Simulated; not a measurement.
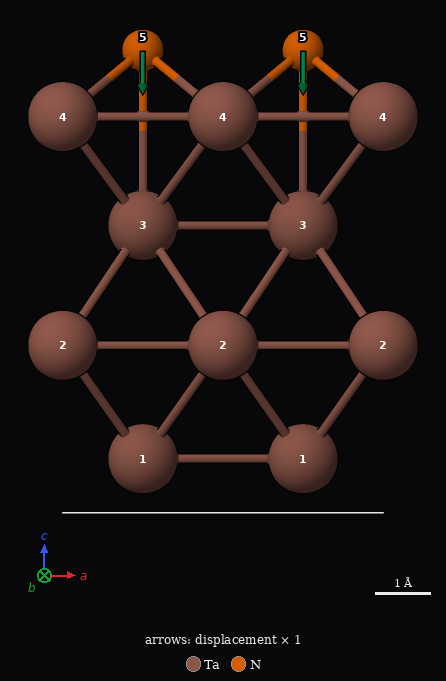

A constrained relaxation of a slab of composition Ta$_{4}$N (cut from the Fm-3m phase). The starting structure is drawn; green arrows show the displacements, at their true length.

A ball-and-stick model of the 2 × 2 repeat of the cell, outlined in the plane, without the vacuum, seen along the b axis.

Case: N put over a Ta atom of a lower plane. The slab is the (1 0 0) face of Ta with N on it. 2 atoms are held fixed.

The calculation used an electronic-structure code, DFT PBEsol, scalar-relativistic, plane waves, PAW.

Input file:
```yaml
crystal:
  lattice:
    - [2.9525883348, 0.0, 0.0]
    - [0.0, 2.9525883348, 0.0]
    - [0.0, 0.0, 25.2633857008]
  atoms:
    - { symbol: Ta, position: [0.5, 0.5, 0.3364552994] }
    - { symbol: Ta, position: [0.0, 0.0, 0.4190964489] }
    - { symbol: Ta, position: [0.5, 0.5, 0.5065613038] }
    - { symbol: Ta, position: [0.0, 0.0, 0.585864131] }
    - { symbol: "N", position: [0.5, 0.5, 0.6341553622] }
basis:
  ecutwfc: 420
kpoints:
  mp_grid: { grid: [10, 10, 1] }
hamiltonian:
  xc: pbesol
scf:
  occupations: { method: gaussian, width: 0.1 }
output:
  forces: true
  eigenvalues: true
  write_density: true
  write_potential: true
  elf: true
  volumetric_format: npy
relax:
  adjacent_minimum: "off"
  f_tol: 0.03
  max_steps: 70
  constraints: [{ sites: [0, 1] }]
efield:
  axis: 3
  dipole_correction: true
  ramp_width: 0.04
```

Run as
```bash
dft run input.yaml --threads 2 --pin off --max-ram 5120MiB --backend cpu --events-out ev --progress --plain --runs-dir out
```

Question: Describe the change and its energy.

Answer: The energy falls by 2.891 eV per cell of the calculation in 6 geometry steps. The largest force component left free by the constraints goes from 6 to 0.0036 eV/Å. The atom that moves furthest is N5 (0.85 Å along the normal (−c)). By element the largest moves are N 0.85 Å, Ta 0.07 Å. The lattice vectors keep their values. Among the contacts that change: Ta3–N5 3.223 → 2.398 Å, Ta4–N5 2.418 → 2.110 Å, Ta3–Ta4 2.894 → 2.956 Å, Ta2–Ta3 3.040 → 3.023 Å. Among the angles between lasting bonds that change: Ta4–N5–Ta4 119.4° → 163.3°, Ta4–N5–Ta4 75.3° → 88.8°.

Limits of the set-up: the cell has an odd number of electrons but was run without spin polarisation; the periodic images lie only 3.0 Å apart, so the values are limited by the cell's size.

Cost: the PBEsol relaxation behind this (5 atoms in its input) took 30 s on 2 threads of Intel Xeon 6975P-C (Granite Rapids), with a peak memory of 0.55 GiB. The host was shared, and the program was a development build.
